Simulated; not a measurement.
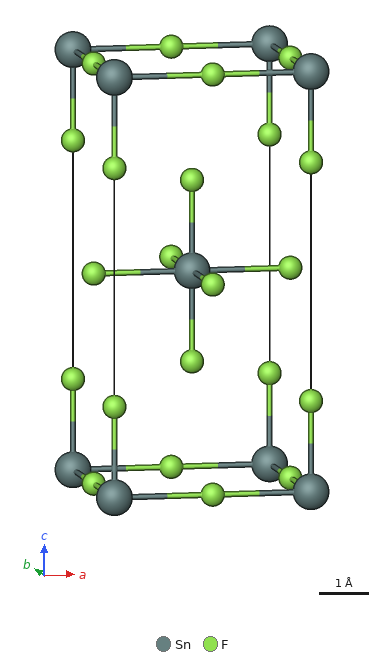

Phonons of solid SnF$_{4}$, space group I4/mmm (No. 139), at the zone centre. The picture is a ball-and-stick view of the conventional cell (2 times the calculation's cell), seen slightly off an axis. Lengths and directions refer to the drawn axes.

All numbers below come from an electronic-structure code, DFT PBE, scalar-relativistic, plane waves, PAW. Set-up: plane-wave cutoff 420 eV; k-point mesh 8 × 8 × 8; occupations fixed; no spin polarisation.

Frequencies are those without the non-analytic (LO–TO) term.

Question: Which optical modes does it have, at what frequencies, and is it stable there?

Answer: The calculation's cell holds 5 atoms, so there are 12 optical modes, in 8 levels. The optical modes span 3E_u + B₂u + E_g + 2A₂u + A₁g. No level is unstable.

| level | symmetry | frequency (cm⁻¹) | activity |
| --- | --- | --- | --- |
| 1 | E_u | 118 | infrared-active |
| 2 | E_u | 149 | infrared-active |
| 3 | B₂u | 169 | silent |
| 4 | E_g | 185 | Raman-active |
| 5 | A₂u | 206 | infrared-active |
| 6 | E_u | 471 | infrared-active |
| 7 | A₁g | 581 | Raman-active |
| 8 | A₂u | 653 | infrared-active |

The displacement patterns (one member of each degenerate set), 6 of the levels:

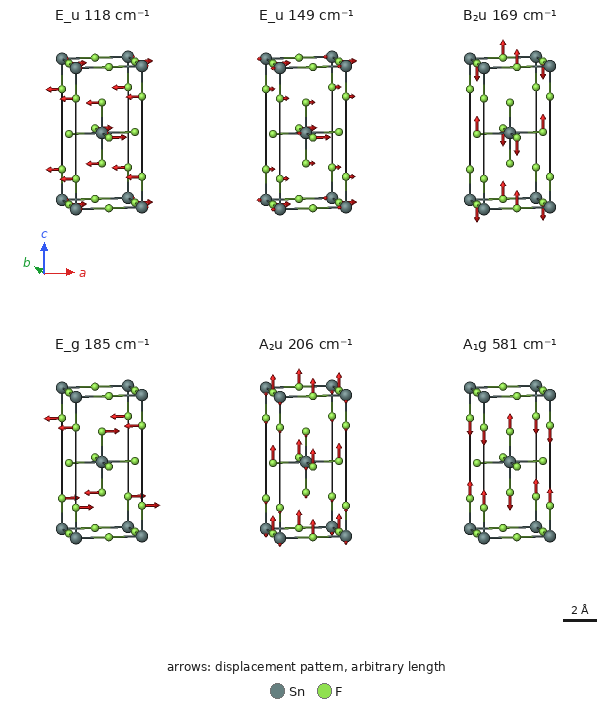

The PBE phonon run behind this took 14 min (wall time) on one thread of Arm Neoverse V2, with a peak memory of 1.8 GiB. Command: `dft run input.yaml --threads 1 --pin off --max-ram 2560MiB --backend cpu --events-out ev --progress --plain --runs-dir out`. The host was shared with other jobs. The program was a development build.
